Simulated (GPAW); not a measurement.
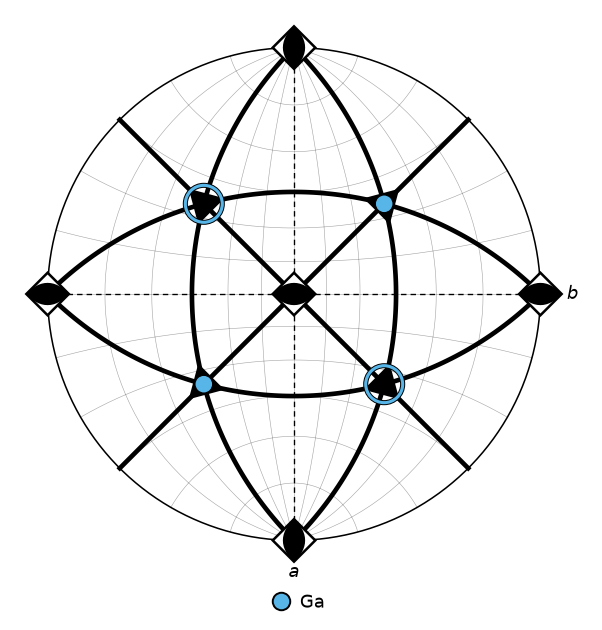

Directions from one antimony atom at (1/4, 1/4, 1/4) to its bonded neighbours, in stereographic projection down c (filled: above the plane of the page or in it, open: below). Crystal: GaSb, an entry of the Crystallography Open Database, as set up for an electronic-structure calculation. Symmetry computed with spglib at a tolerance of 0.002 Å; standard conventional cell.

Neighbours are counted up to 3.18 Å for Ga. The symmetry elements of the site are drawn in: heavy lines are mirror planes (a heavy rim: a mirror in the plane of the page); lens, triangle, square and hexagon are 2-, 3-, 4- and 6-fold axes, a lens in an open square is −4, a triangle in an open hexagon −6; thin dashed diameters join the ends of axes that lie in the page; a small open circle marks inversion.

```yaml
crystal:
  lattice:
    - [6.11800, 0.00000, 0.00000]
    - [0.00000, 6.11800, 0.00000]
    - [0.00000, 0.00000, 6.11800]
  atoms:
    - { symbol: Sb, position: [0.25000, 0.25000, 0.25000] }
    - { symbol: Ga, position: [0.00000, 0.00000, 0.00000] }
    - { symbol: Sb, position: [0.25000, 0.75000, 0.75000] }
    - { symbol: Ga, position: [0.00000, 0.50000, 0.50000] }
    - { symbol: Sb, position: [0.75000, 0.25000, 0.75000] }
    - { symbol: Ga, position: [0.50000, 0.00000, 0.50000] }
    - { symbol: Sb, position: [0.75000, 0.75000, 0.25000] }
    - { symbol: Ga, position: [0.50000, 0.50000, 0.00000] }
```

Question: How many neighbours are there, and at what angles?

Answer: 4: 4 Ga at 2.65 Å. Angles between bonds: 109° (6×).

Question: What is the site's symmetry in the crystal?

Answer: Point group -43m (Td), order 24: three −4 axes, four threefold axes, six mirror planes. In No. 216, F-43m this is Wyckoff position 4c.

Time and hardware: a run of the PBE single point behind this (2 atoms in its input) took 27 s (wall time) on one thread of AMD EPYC 7571. The host was shared with other jobs, which can slow a run.
